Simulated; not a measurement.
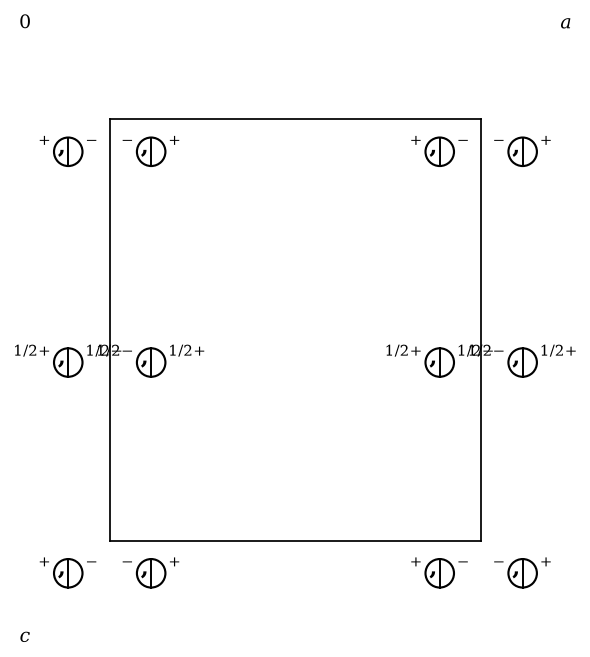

General positions of a space group, projected down b, computed from the operations of a computed or model structure of composition CdAg.

A circle is a general position, a comma marks the mirror image, + and − with a fraction give the height (along the projection axis: ½+ is ½ plus the coordinate, − is its negative), and a split circle stands for two positions above each other.

Q: Identify the space group.

A: Amm2 (No. 38); A-centred orthorhombic, point group mm2, 8 general positions a cell.

Q: Write the general positions (in any order).

A: For each centring vector (0, 0, 0), (0, 1/2, 1/2):
x, y, z
−x, −y, z
−x, y, z
x, −y, z

Timing: the run behind this (2 atoms in its input, one SCF iteration) was stopped at its time limit after 48 s of wall time on one thread (processor not recorded). The program was a development build.
